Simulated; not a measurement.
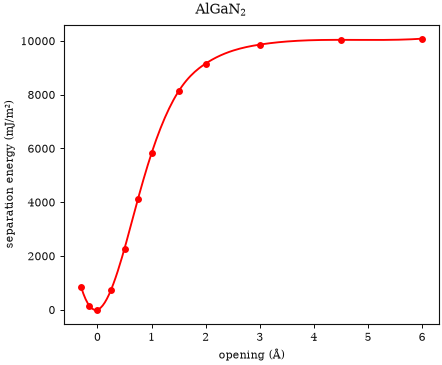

The picture above shows the separation energy against opening for AlGaN₂, space group P-4m2 (No. 115).

Starting cell:
```xyz
8
Lattice="-3.1409 0.0000 0.0000 0.0000 -3.1409 0.0000 0.0000 0.0000 8.8477" Properties=species:S:1:pos:R:3 pbc="T T T"
Al   -1.5704   -1.5704    7.2148
Al   -1.5704   -1.5704    2.7910
Ga    0.0000    0.0000    5.0029
Ga    0.0000    0.0000    0.5791
N    -1.5704    0.0000    8.2689
N    -1.5704    0.0000    3.8450
N     0.0000   -1.5704    6.1608
N     0.0000   -1.5704    1.7370
```

Method: rigid opening of a crystal across a plane by lengthening cell vector c along the normal, one cut a cell, unrelaxed, by plane-wave density functional theory with PAW datasets, free energies less that of the undisturbed cell; scalar-relativistic. Level: LDA, no spin polarisation.

- wave cutoff: 420 eV
- k mesh: 7×7×3
- occupations: Gaussian
- smearing width: 0.05 eV
- k shift: (0, 0, 0) (mesh steps)
- start: as given
- height of the cut: 0 (fraction of cell vector c)

From this curve and the settings, what does the calculation give for the traction and gap on the k mesh at the same points?

The traction goes from −64 GPa at opening −0.30 Å to 0 GPa at 6.00 Å, not monotonically, with a high of 74 GPa at 0.75 Å. The gap on the k mesh is closed at 5 of the 12 points and is largest, 2.882 eV, at −0.15 Å.

```json
{"opening (Å)": "-0.30", "traction (GPa)": "-64", "gap on the k mesh (eV)": "2.744"}
{"opening (Å)": "-0.15", "traction (GPa)": "-27", "gap on the k mesh (eV)": "2.882"}
{"opening (Å)": "0.00", "traction (GPa)": "7", "gap on the k mesh (eV)": "2.856"}
{"opening (Å)": "0.25", "traction (GPa)": "49", "gap on the k mesh (eV)": "2.102"}
{"opening (Å)": "0.50", "traction (GPa)": "71", "gap on the k mesh (eV)": "0.756"}
{"opening (Å)": "0.75", "traction (GPa)": "74", "gap on the k mesh (eV)": "0.000"}
{"opening (Å)": "1.00", "traction (GPa)": "61", "gap on the k mesh (eV)": "0.000"}
{"opening (Å)": "1.50", "traction (GPa)": "32", "gap on the k mesh (eV)": "0.000"}
{"opening (Å)": "2.00", "traction (GPa)": "14", "gap on the k mesh (eV)": "0.000"}
{"opening (Å)": "3.00", "traction (GPa)": "3", "gap on the k mesh (eV)": "0.000"}
{"opening (Å)": "4.50", "traction (GPa)": "0", "gap on the k mesh (eV)": "0.016"}
{"opening (Å)": "6.00", "traction (GPa)": "0", "gap on the k mesh (eV)": "0.013"}
```

Note: gap closes along the scan on a mesh chosen for the insulator; no spin polarisation, a magnetic state may lie lower; odd k mesh can miss points on the zone edge; reference crystal is not relaxed.

Timing: 12 of the runs behind this (LDA single point; inputs of 8 atoms) needed 1.8 to 14 s of wall time each (median 6 s), on 2 threads of Arm Neoverse V2 or Intel Xeon 6975P-C (Granite Rapids). Launch command: `dft run input.yaml --threads 2 --pin off --max-ram 5120MiB --backend cpu --events-out ev --progress --plain --runs-dir out`. The hosts were shared, so the times are rough. The program was a development build.
